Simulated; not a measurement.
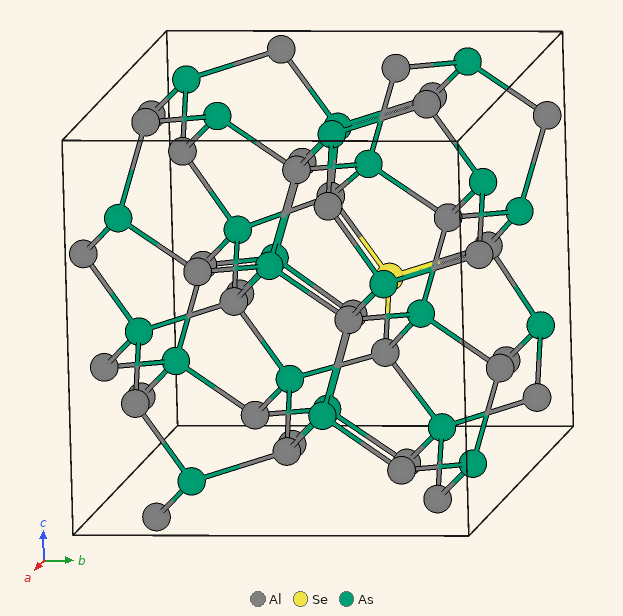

The figure gives a ball-and-stick picture of the atoms, viewed slightly off an axis. The edges of the simulation cell are marked.

Describe this structure.

- The material is Al₂₄As₂₃Se.
- Symmetry: R3 (No. 146), rhombohedral (trigonal R) lattice.
- It has 48 atoms to the cell (24 Al, 23 As, 1 Se).
- Se is coordinated by four Al in a tetrahedral arrangement. Each As atom has four Al in a tetrahedral arrangement around it.
- By contacts within bonding range, the coordination numbers are Al 4.
- The bonds build a three-dimensional framework.

Its origin is a structure listed in the Materials Project, repeated into a supercell with a point defect put in. The atoms were relaxed in a fixed cell with DFT PBE, scalar-relativistic, plane waves, PAW.

Timing: a run of the PBE relaxation behind this (48 atoms in its input) needed 7.7 min (wall time) on 4 threads of Arm Neoverse N1, with a peak memory of 5.2 GiB. The host was shared, so the time is rough. The program was a development build.
